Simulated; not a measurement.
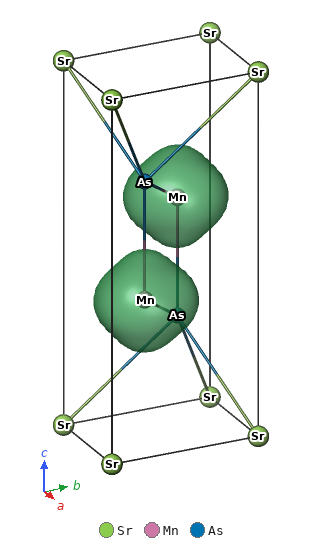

SrMn$_{2}$As$_{2}$. Isosurface of the spin density at +0.1 e/Å³ (green), seen slightly off an axis. Sticks mark near contacts.

Space group P-3m1; a structure from a database of computed crystals, not necessarily the ambient phase; changed on purpose from its base cell (volume × 1.03, shape and atoms relaxed); the SCF solution may not be the lowest one; the program warned that another magnetic order may lie lower; spin-polarised.

Theory: DFT PBEsol, scalar-relativistic, plane waves, PAW.

Core electrons are frozen (PAW), and the valence fields are smoothed inside the atomic spheres.

```
Sr Mn As
1.0
     3.98650    0.00000    0.00000
    -1.99325    3.45241    0.00000
     0.00000    0.00000    7.30487
Sr Mn As
1 2 2
Direct
  0.00000 0.00000 0.00000
  0.66667 0.33333 0.39008
  0.33333 0.66667 0.60992
  0.66667 0.33333 0.71459
  0.33333 0.66667 0.28541
```

> Describe the spin distribution.

The spin density sits on Mn: +2.4 μB (×2) in one cell of 5 atoms, with smaller moments on other sites: As (up to −0.09 μB): parallel moments (a ferromagnetic arrangement) in this solution. The cell of the calculation (5 atoms) carries 4.9 μB of net spin moment.

A run of the PBEsol fixed-volume relaxation behind this (5 atoms in its input) took 2.5 min (wall time) on 2 threads of Arm Neoverse V2, with a peak memory of 0.88 GiB. The command was `dft run input.yaml --threads 2 --pin off --max-ram 5120MiB --backend cpu --events-out ev --progress --plain --runs-dir out`. The host was shared with other jobs. The program was a development build.
